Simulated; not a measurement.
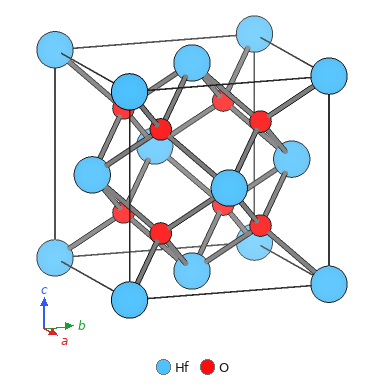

System: HfO₂, space group Fm-3m (No. 225). The picture shows the conventional cell.

Input file:
```
crystal:
  lattice:
    - [0.0, 2.5113102951, 2.5113102951]
    - [2.5113102951, 0.0, 2.5113102951]
    - [2.5113102951, 2.5113102951, 0.0]
  atoms:
    - { symbol: Hf, position: [0.0, 0.0, 0.0] }
    - { symbol: O, position: [0.25, 0.25, 0.25] }
    - { symbol: O, position: [0.75, 0.75, 0.75] }
basis:
  ecutwfc: 420
kpoints:
  mp_grid: { grid: [8, 8, 8] }
hamiltonian:
  xc: pbe
scf:
  occupations: { method: fixed }
output:
  eigenvalues: true
phonons:
  method: dfpt
  dielectric: true
  rigid_motions: translations
  eigenvectors: true
```

Command:
```bash
dft run input.yaml --threads 1 --pin off --max-ram 3072MiB --backend cpu --events-out ev --progress --plain --runs-dir out
```

How it was computed, with an electronic-structure code: infrared-active and silent optical phonons at the zone centre of an insulator with atoms at rest in the given cell, intensity summed over the level, zero macroscopic field, imaginary frequencies are negative; PAW. Level: PBE, no spin polarisation.

```
    setting   value
wave cutoff  420 eV
     k mesh   8×8×8
occupations   fixed
   pressure  12 GPa
```

Predict the infrared spectrum of the zone-centre phonons.

The strongest infrared line is at 260.8 cm⁻¹, the only infrared-active level.

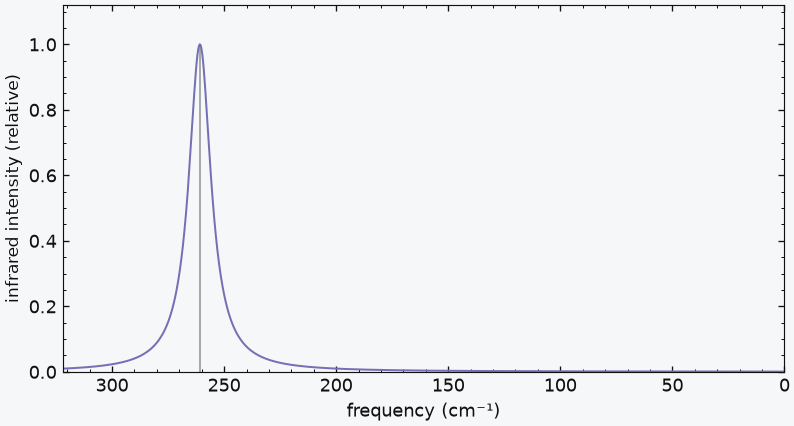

Lines are broadened by Lorentzians of 12 cm⁻¹ full width; the spectrum is scaled to its strongest line. These are zero-field (TO) frequencies; inactive modes don't show.

The PBE phonon run behind this took 48 s of wall time on one thread of Arm Neoverse V1, with a peak memory of 0.57 GiB. The host was shared with other jobs. The program was a development build.
